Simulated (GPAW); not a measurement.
# Ge (Ia-3) in GPAW: a series of runs

The runs below take Ge through band structure, with PBEsol.

Everything below comes from runs of GPAW 26.7.0. Logs are shortened: lines on timing, memory, paths and dates and some standing lists are left out, and cuts for length are marked. The log counts tension as positive stress, the text compression.

**1. The crystal as given**

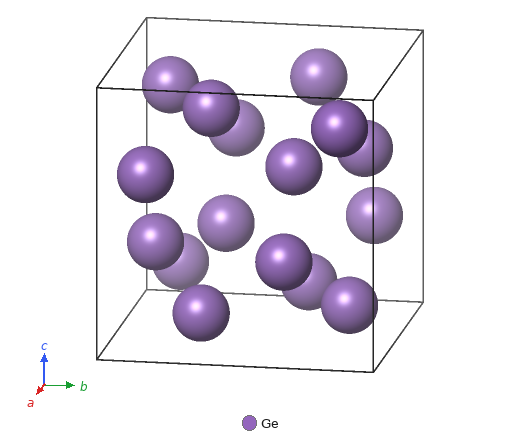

The structure, seen slightly off an axis (germanium purple).

This isn't the form of Ge at room conditions, which is diamond.

**2. Band structure, PBEsol**

The input, run.py:

```python
from ase import Atoms
from ase.dft.bandgap import bandgap
from ase.io import write
from ase.units import GPa
from gpaw import GPAW, PW, setup_paths

setup_paths.insert(0, '.')

atoms = Atoms(['Ge', 'Ge', 'Ge', 'Ge', 'Ge', 'Ge', 'Ge', 'Ge'],
              cell=[[-3.48417028, 3.48417028, 3.48417028],
                    [3.48417028, -3.48417028, 3.48417028],
                    [3.48417028, 3.48417028, -3.48417028]],
              scaled_positions=[[0.29889908, 0.29889908, 0.29889908],
                                [0.0, 0.20110092, 0.5],
                                [0.20110092, 0.5, 0.0],
                                [0.5, 0.0, 0.20110092],
                                [0.70110092, 0.70110092, 0.70110092],
                                [0.0, 0.79889908, 0.5],
                                [0.79889908, 0.5, 0.0],
                                [0.5, 0.0, 0.79889908]],
              pbc=True)

calc = GPAW(mode=PW(600),
            xc='PBEsol',
            kpts={'size': (6, 6, 6), 'gamma': True},
            occupations={'name': 'fermi-dirac', 'width': 0.05},
            nbands=32,
            convergence={'density': 1e-05, 'energy': 1e-05},
            maxiter=150,
            txt='gpaw.txt')
atoms.calc = calc
energy = atoms.get_potential_energy()
forces = atoms.get_forces()
stress = atoms.get_stress()
calc.write('gs.gpw')
write('result.traj', atoms)
print(f'Energy: {energy:.6f} eV')
print('Forces (eV/A):')
print(forces.round(4))
print('Stress (GPa):', (stress / GPa).round(3))
print('Fermi level:', round(calc.get_fermi_level(), 4), 'eV')
print(f'Gap: {bandgap(calc)[0]:.4f} eV, direct: {bandgap(calc, direct=True)[0]:.4f} eV')

path = atoms.cell.bandpath('GHNGPH,PN', npoints=100, eps=1e-4)
bs_calc = calc.fixed_density(kpts=path, symmetry='off', nbands=58,
                             convergence={'bands': 'CBM+6.0', 'eigenstates': 1e-6}, txt='bands.txt')
bs = bs_calc.band_structure()
bs.write('bs.json')
print(f'Gap on the path: {bandgap(bs_calc)[0]:.4f} eV')
```

Potentials or basis: PAW data sets generated in the run's folder for this functional, pw.

Started as:

```bash
$ gpaw-setup -f PBEsol Ge
$ OMP_NUM_THREADS=1 python run.py
```

gpaw.txt:

```text
__  _  _
 | _ |_)|_||  |
 |__||  | ||/\| - 26.7.0

Input parameters:
  mode=PW(ecut=600.0),
  convergence={'density': 1e-05, 'energy': 1e-05},
  kpts=MonkhorstPack(size=(6, 6, 6), gamma=True),
  maxiter=150,
  nbands=32,
  occupations=Occupations(name='fermi-dirac', width=0.05),
  xc=XC(name='PBEsol')

Diagonalizing LCAO Hamiltonian
Converting LCAO to pw mode

         Ge

                  Ge
         Ge
            GeGe
                Ge
                     Ge
                 Ge

Atoms  # Å, Bohr magnetons
|   | symbol |         x |         y |         z |    initial magnetic moments |
|---|--------|-----------|-----------|-----------|-----------------------------|
| 0 |     Ge |  1.041415 |  1.041415 |  1.041415 | ( 0.0000,  0.0000,  0.0000) |
| 1 |     Ge |  2.442755 |  1.041415 | -1.041415 | ( 0.0000,  0.0000,  0.0000) |
| 2 |     Ge |  1.041415 | -1.041415 |  2.442755 | ( 0.0000,  0.0000,  0.0000) |
| 3 |     Ge | -1.041415 |  2.442755 |  1.041415 | ( 0.0000,  0.0000,  0.0000) |
| 4 |     Ge |  2.442755 |  2.442755 |  2.442755 | ( 0.0000,  0.0000,  0.0000) |
| 5 |     Ge |  4.525586 | -1.041415 |  1.041415 | ( 0.0000,  0.0000,  0.0000) |
| 6 |     Ge | -1.041415 |  1.041415 |  4.525586 | ( 0.0000,  0.0000,  0.0000) |
| 7 |     Ge |  1.041415 |  4.525586 | -1.041415 | ( 0.0000,  0.0000,  0.0000) |

Unit cell  # Å
| periodic |         x |         y |         z |  lengths |     angles |
|----------|-----------|-----------|-----------|----------|------------|
|      yes | -3.484170 |  3.484170 |  3.484170 | 6.034760 | 109.471221 |
|      yes |  3.484170 | -3.484170 |  3.484170 | 6.034760 | 109.471221 |
|      yes |  3.484170 |  3.484170 | -3.484170 | 6.034760 | 109.471221 |

Number of symmetries: 6
Symmetry operations  # r_c * U_cc + t_c -> r_c
|   | kind |            matrix            |
|---|------|------------------------------|
| 0 |  E   |  1, 0, 0,  0, 1, 0,  0, 0, 1 |
| 1 |  C3  |  0, 1, 0,  0, 0, 1,  1, 0, 0 |
| 2 |  C3  |  0, 0, 1,  1, 0, 0,  0, 1, 0 |
| 3 |  S6  |  0, 0,-1, -1, 0, 0,  0,-1, 0 |
| 4 |  S6  |  0,-1, 0,  0, 0,-1, -1, 0, 0 |
| 5 |  i   | -1, 0, 0,  0,-1, 0,  0, 0,-1 |

BZ-sampling:
  Number of BZ points: 216
  Number of IBZ points: 40

  Monkhorst-Pack size: [6, 6, 6]
  Monkhorst-Pack shift: [0.08333333333333333, 0.08333333333333333, 0.08333333333333333]

K-points  # in reciprocal-cell coordinates
|     |                                coordinates |     weight |
|-----|--------------------------------------------|------------|
|   0 | (  0.00000000,   0.00000000,   0.00000000) | 0.00462963 |
|   1 | (  0.16666667,   0.00000000,  -0.16666667) | 0.02777778 |
|   2 | (  0.16666667,   0.00000000,   0.00000000) | 0.02777778 |
|   3 | (  0.16666667,   0.16666667,  -0.16666667) | 0.02777778 |
|   4 | (  0.16666667,   0.16666667,   0.00000000) | 0.02777778 |
|   5 | (  0.16666667,   0.16666667,   0.16666667) | 0.00925926 |
|   6 | (  0.33333333,  -0.16666667,  -0.33333333) | 0.02777778 |
|   7 | (  0.33333333,  -0.16666667,  -0.16666667) | 0.02777778 |
|   8 | (  0.33333333,  -0.16666667,   0.00000000) | 0.02777778 |
|   9 | (  0.33333333,  -0.16666667,   0.16666667) | 0.02777778 |
| ... |                                            |            |
|  39 | (  0.50000000,   0.50000000,   0.50000000) | 0.00462963 |

Plane wave coefficients: 5680
Cutoff: 600.0 eV

Spin-components: 1 (collinear spins)
Bands:           32
Projectors:      40
Spin-degeneracy: 2
Datatype:        complex128

Parallelization:
  kpt:    1
  domain: 1
  band:   1

Density:
  Valence electrons: 32.0
  Components: 1
  Grid points: [35 35 35]
  Charge: 0.0  # |e|

Potential:
  Grid points: [35 35 35]

species:
  Ge:
    name:    Germanium
    Z:       32.0
    valence: 4
    core:    28
    charge:  0.0  # [|e|]
    compensation charges:
      type: gauss
      rc: 0.32  # [Å]
      lmax: 2
    cutoffs:
      filter: 1.77  # [Å]
      core: 3.42  # [Å]
    projectors
    | kind |    occ | energy [eV] | rcut [Å] |
    |------|--------|-------------|----------|
    |   4s |  2.000 |     -11.738 |    1.005 |
    |   4p |  2.000 |      -3.898 |    1.005 |
    |    s |        |      15.473 |    1.005 |
    |    p |        |      23.314 |    1.005 |
    |    d |        |       0.000 |    1.005 |

    Using partial waves for Ge as LCAO basis

Reference energy: -456446.079505  # eV

eigensolver:
  PPCG
  Converge bands: occupied
  niter=2

density mixing:
  MSR1-Mixer
  Pratt-step length: 0.05
  Maximum mixing coefficient: 0.75
  Old densities: 10
  SVD Regularization: 0.005
  Good broyden scale: 1.0
  Trust region scale: 1.0
  Backstep threshold: 4.0
  History deletion threshold: 6.0
  Fourier metric: weight=20.0, sigma=0.015

occupation numbers:
  Fermi-Dirac:
    width: 0.0500  # eV

poisson solver:
  ecut: 4800.0  # eV

xc functional:
  name: PBEsol with 2 nearest neighbor stencil

convergence criteria:
[... 6 lines left out ...]
|iter     | |      energy | eigst |  dens |
|---------|-|-------------|-------|-------|
|iter:   1| |  -38.688070 | -0.61 |       |
|iter:   2| |  -38.666914 | -2.92 | -0.97 |
|iter:   3| |  -38.499532 | -2.55 | -0.99 |
|iter:   4| |  -38.492447 | -3.84 | -1.62 |
|iter:   5| |  -38.492389 | -5.20 | -2.41 |
|iter:   6| |  -38.492397c| -6.79 | -3.15 |
|iter:   7| |  -38.492397c| -8.04c| -3.98 |
|iter:   8| |  -38.492397c| -8.37c| -4.59 |
|iter:   9| |  -38.492397c| -9.38c| -5.67c|

Converged in 9 steps
Energy contributions relative to reference atoms: (reference = -456446.079505)

Energy contributions:
  Kinetic:          85.883548
  Coulomb:         -76.916276
  Zero:             -0.016175
  External:          0.000000
  Xc:              -47.436864
  Entropy:          -0.013260
  Spinorbit:         0.000000
  ----------------------------
  Free energy:     -38.499027
  Extrapolated:    -38.492397

dipole moment: (-68.300352, 22.767941, 22.767941)  # |e|*Ang

Fermi level: 6.444
Eigenvalues  # (at kpt = [0.000, 0.000, 0.000])
| band index |      eig [eV] | occ [0-2] |
|------------|---------------|-----------|
|          0 |        -6.425 |     2.000 |
|        ... |               |           |
|          8 |         1.935 |     2.000 |
|          9 |         1.935 |     2.000 |
|         10 |         2.876 |     2.000 |
|         11 |         2.876 |     2.000 |
|         12 |         2.876 |     2.000 |
|         13 |         5.196 |     2.000 |
[... 8 lines left out ...]
|         22 |        11.303 |     0.000 |
|         23 |        11.303 |     0.000 |
|        ... |               |           |
|         31 |        13.624 |     0.000 |

No gap
No difference between direct/indirect transitions

Forces  # eV/Ang
|        x |        y |        z |
|----------|----------|----------|
| -0.13871 | -0.13871 | -0.13871 |  # Ge   0
|  0.13871 | -0.13872 |  0.13873 |  # Ge   1
| -0.13872 |  0.13873 |  0.13871 |  # Ge   2
|  0.13873 |  0.13871 | -0.13872 |  # Ge   3
|  0.13871 |  0.13871 |  0.13871 |  # Ge   4
| -0.13871 |  0.13872 | -0.13873 |  # Ge   5
|  0.13872 | -0.13873 | -0.13871 |  # Ge   6
| -0.13873 | -0.13871 |  0.13872 |  # Ge   7

Stress tensor  # eV/Ang^3
|        x |        y |        z |
|----------|----------|----------|
| 0.000833 | 0.000000 | 0.000000 |
| 0.000000 | 0.000833 | 0.000000 |
| 0.000000 | 0.000000 | 0.000833 |

# Writing to gs.gpw (mode='')
```

It took 8.5 min on 1 thread of Arm Neoverse V1, shared host; peak memory 1.1 GiB.

Results:

- Free energy: -38.4990 eV
- Pressure: -0.1 GPa
- Largest force: 0.240 eV/Å
- Band gap along the path: none (metal or under the smearing width)

Forces on the atoms (eV/Å):
```
Ge  -0.139 -0.139 -0.139
Ge   0.139 -0.139  0.139
Ge  -0.139  0.139  0.139
Ge   0.139  0.139 -0.139
Ge   0.139  0.139  0.139
Ge  -0.139  0.139 -0.139
Ge   0.139 -0.139 -0.139
Ge  -0.139 -0.139  0.139
```

Levels at the corners of the path, in eV from the Fermi level:
| point | band 12 | band 13 | band 14 | band 15 | band 16 | band 17 | band 18 | band 19 | band 20 | band 21 |
| --- | --- | --- | --- | --- | --- | --- | --- | --- | --- | --- |
| Γ | -3.57 | -3.57 | -1.25 | -1.25 | -0.83 | 1.55 | 1.55 | 1.55 | 3.85 | 3.85 |
| H | -2.34 | -2.34 | -1.52 | 0.40 | 0.40 | 0.40 | 1.47 | 2.50 | 2.81 | 2.81 |
| N | -2.48 | -1.97 | -1.97 | -1.10 | -1.10 | 0.42 | 0.42 | 1.88 | 1.88 | 2.41 |
| Γ | -3.57 | -3.57 | -1.25 | -1.25 | -0.83 | 1.55 | 1.55 | 1.55 | 3.85 | 3.85 |
| P | -2.99 | -2.72 | -2.72 | -2.72 | -2.72 | 2.19 | 2.19 | 2.19 | 2.19 | 3.73 |
| H | -2.34 | -2.34 | -1.52 | 0.40 | 0.40 | 0.40 | 1.47 | 2.50 | 2.81 | 2.81 |
| P | -2.99 | -2.72 | -2.72 | -2.72 | -2.72 | 2.19 | 2.19 | 2.19 | 2.19 | 3.73 |
| N | -2.48 | -1.97 | -1.97 | -1.10 | -1.10 | 0.42 | 0.42 | 1.88 | 1.88 | 2.41 |

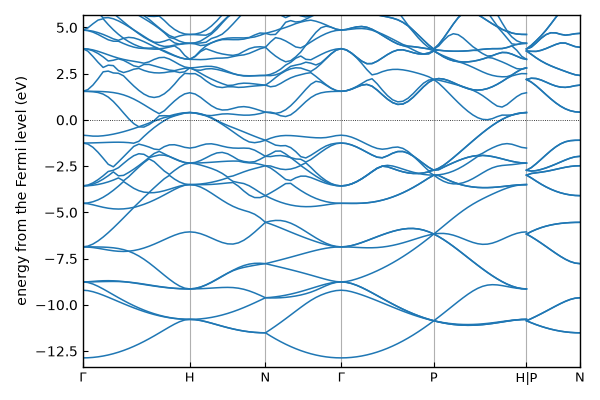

Bands along the path.

**3. Band structure, PBEsol, spin-orbit coupling, no magnetisation**

Edit run.py of step 2 so:

```diff
@@ -1 +1,2 @@
+import numpy as np
 from ase import Atoms
@@ -5,2 +6,3 @@
 from gpaw import GPAW, PW, setup_paths
+from gpaw.spinorbit import soc_eigenstates
 
@@ -49 +51,7 @@
 print(f'Gap on the path: {bandgap(bs_calc)[0]:.4f} eV')
+
+soc = soc_eigenstates(bs_calc, theta=90, phi=45)
+np.savetxt('soc_bands.dat', soc.eigenvalues(), fmt='%.4f')
+mesh = soc_eigenstates('gs.gpw', theta=90, phi=45)
+np.savetxt('soc_mesh.dat', mesh.eigenvalues(), fmt='%.4f')
+print('Fermi level with spin-orbit coupling:', round(mesh.fermi_level, 4), 'eV')
```

Potentials or basis: PAW data sets generated in the run's folder for this functional, pw.

Started as:

```bash
$ gpaw-setup -f PBEsol Ge
$ OMP_NUM_THREADS=1 python run.py
```

Run time: 8.5 min. Hardware: 1 thread of Arm Neoverse V1, shared host; peak memory 1.2 GiB.

Results (log left out):

```yaml
Free_energy: -38.4990 eV
Pressure: -0.1 GPa
Largest_force: 0.240 eV/Å
Band_gap_along_the_path: none (metal or under the smearing width)
```

Forces on the atoms (eV/Å):
```
Ge  -0.139 -0.139 -0.139
Ge   0.139 -0.139  0.139
Ge  -0.139  0.139  0.139
Ge   0.139  0.139 -0.139
Ge   0.139  0.139  0.139
Ge  -0.139  0.139 -0.139
Ge   0.139 -0.139 -0.139
Ge  -0.139 -0.139  0.139
```

Levels at the corners of the path, in eV from the Fermi level:
```csv
point,band 29,band 30,band 31,band 32,band 33,band 34,band 35,band 36
Γ,-1.24,-1.24,-0.82,-0.82,1.50,1.50,1.58,1.58
H,0.24,0.24,0.49,0.49,0.49,0.49,1.47,1.47
N,-1.09,-1.09,-1.09,-1.09,0.43,0.43,0.43,0.43
Γ,-1.24,-1.24,-0.82,-0.82,1.50,1.50,1.58,1.58
P,-2.74,-2.74,-2.64,-2.64,2.12,2.12,2.22,2.22
H,0.24,0.24,0.49,0.49,0.49,0.49,1.47,1.47
P,-2.74,-2.74,-2.64,-2.64,2.12,2.12,2.22,2.22
N,-1.09,-1.09,-1.09,-1.09,0.43,0.43,0.43,0.43
```

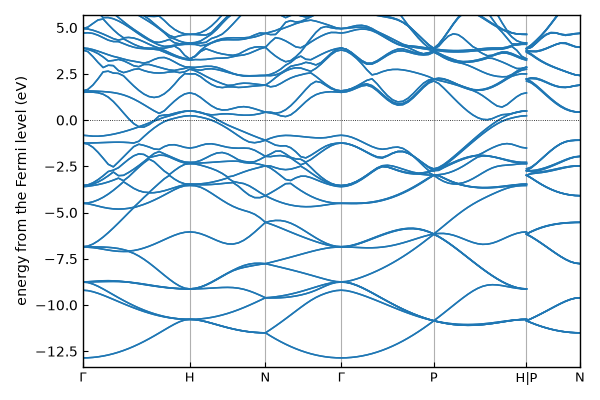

Bands along the path.

Caveat: spin-orbit coupling was added after a scalar SCF, so levels and gaps hold it while energy, forces, pressure and moments don't; this program's spin-orbit splittings come out too wide for heavy elements.
